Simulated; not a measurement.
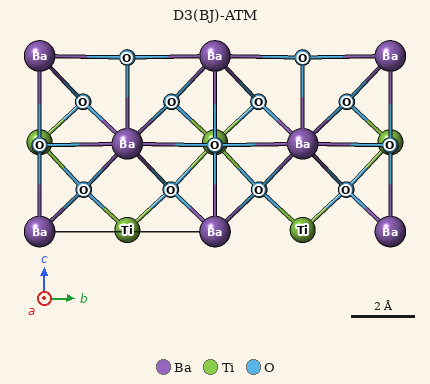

Solid BaTiO$_{3}$ (set up in P1), relaxed (cell and atoms) with several dispersion corrections. The picture shows the result with D3(BJ)-ATM. Style: ball-and-stick. Shown: the cell of the calculation, repeated 1 × 2 × 1 with one cell outlined, along the a axis.

Computed with an electronic-structure code: PBEsol, built-in PAW. Set-up: plane-wave cutoff 420 eV; k-point mesh 7 × 5 × 5; occupations fermi-dirac; smearing width 0.05 eV; no spin polarisation; cell and atoms relaxed; force threshold 0.01 eV/Å.

| dispersion correction | volume (Å³/atom) | a (Å) | b (Å) | c (Å) |
| --- | --- | --- | --- | --- |
| D3(BJ)-ATM | 12.395 | 3.957 | 5.593 | 5.600 |
| D3(BJ) | 12.351 | 3.952 | 5.587 | 5.593 |
| D4 | ? | ? | ? | ? |
| none | 12.693 | 3.988 | 5.635 | 5.649 |

Question: Estimate the missing row from the others, and compare with the calculation.

Answer: With D4 the volume falls between D3(BJ)-ATM (12.395) and none (12.693). The calculation gives 12.524 Å³/atom (a = 3.970 Å, b = 5.612 Å, c = 5.622 Å). In order of volume: D3(BJ) < D3(BJ)-ATM < D4 < none; the spread is 2.8 %.

Each member starts from this one structure; whether another phase lies lower wasn't checked.

Timing: 4 timed runs behind this (inputs of 10 atoms) took 2.3 to 3.1 min of wall time each, on 4 threads of Arm Neoverse V2. Among them: PBEsol+D4 cell relaxation, 2.3 min; PBEsol cell relaxation, 2.3 min; PBEsol+D3(BJ) cell relaxation, 2.6 min. The times give a sense of scale, and aren't a controlled comparison. The hosts were shared, and the program was a development build.
